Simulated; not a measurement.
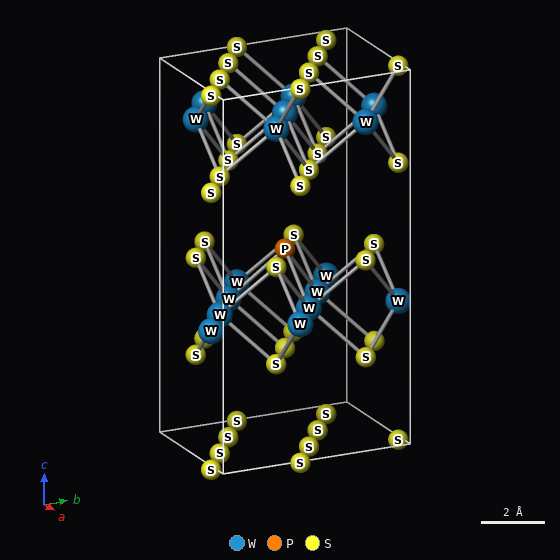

An orthographic ball-and-stick view of the structure, slightly off an axis. The supercell is outlined; an atom on or near a face, edge or corner is repeated at each equivalent position. The host is WS$_{2}$, in a cell of 42 sites, and the cell carries a charge of -1.

Where does the cell differ from the host, and how?

Phosphorus on a sulfur site (a substitutional impurity). It is bonded to three W in a trigonal pyramidal arrangement at about 2.4 Å. Some metal-metal contacts may not be counted.

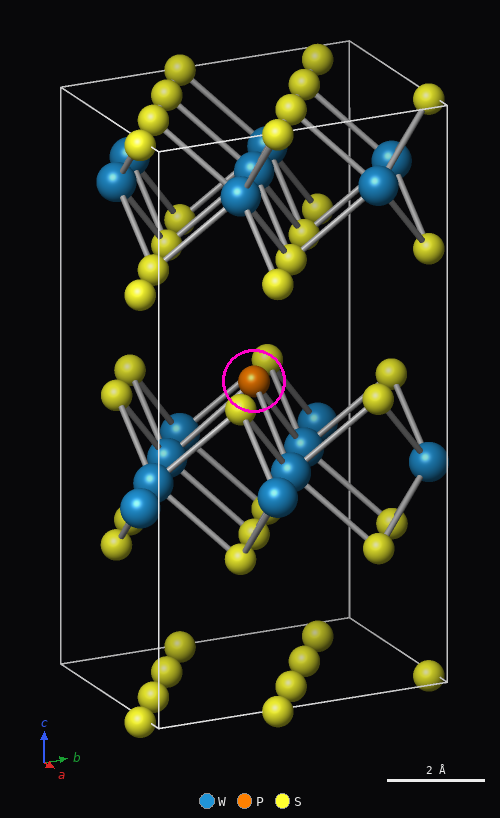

The same cell with a ring at the defect's site.

The atoms were relaxed in the host's cell with DFT PBE+D3(BJ), scalar-relativistic, plane waves, PAW.

Timing: the PBE+D3(BJ) relaxation behind this (42 atoms in its input) took 80 s (wall time) on 4 threads of Arm Neoverse V1, with a peak memory of 3.1 GiB. The machine was shared, so the time is rough. The program was a development build.
